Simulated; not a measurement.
Cell and atoms:

Space group Fm-3m (No. 225). a = 5.980 Å, b = 5.980 Å, c = 5.980 Å, α = 90.00°, β = 90.00°, γ = 90.00°
| atom | site | symmetry | x | y | z |
| --- | --- | --- | --- | --- | --- |
| Ni | 4b | m-3m | 0.5000 | 0.0000 | 0.0000 |
| Ni | 8c | -43m | 0.2500 | 0.7500 | 0.7500 |
| Sn | 4a | m-3m | 0.0000 | 0.0000 | 0.0000 |

Describe what this structure looks like.

The material is Ni$_{3}$Sn. The lattice is face-centred cubic and the space group Fm-3m (No. 225). The structure type is D0₃ (BiF₃ or Fe₃Al type). One cell contains 12 Ni, 4 Sn, 16 atoms in all. The coordination shell of Sn holds eight Ni in a cubic arrangement at 2.59 Å. Ni takes two kinds of site: 4b with eight Ni in a cubic arrangement at 2.59 Å; 8c with four Ni and four Sn in a cubic arrangement (2.59 Å to Ni, 2.59 Å to Sn). The bonds build a three-dimensional framework.

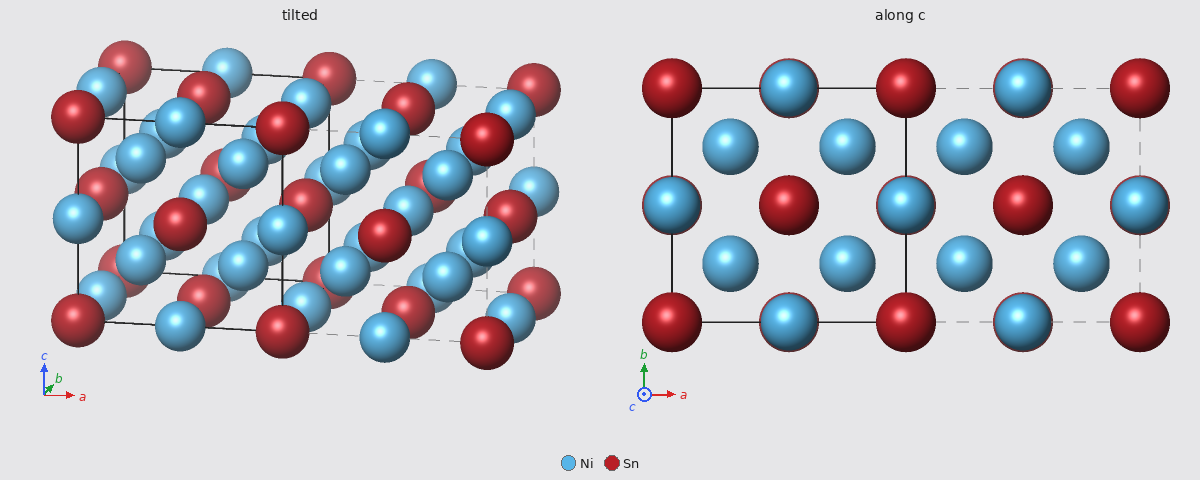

The figure gives a spheres-only picture of the atoms, viewed slightly off an axis and along the c axis. The conventional unit cell (solid box) is repeated to 2×1×1 cells.

It goes back to a structure as deposited in the Crystallography Open Database. Earlier steps of the study may have refined or changed the cell and positions. It was run through an electronic-structure code as a DFT input.

Run time: a run of the PBE single point behind this (4 atoms in its input) took 8.7 s of wall time on one thread of Intel Xeon Platinum 8375C (Ice Lake), with a peak memory of 0.48 GiB. Launch command: `dft run input.yaml --threads 1 --pin off --max-ram 2560MiB --backend cpu --events-out ev --progress --plain --runs-dir out`. The host was shared, and the program was a development build.
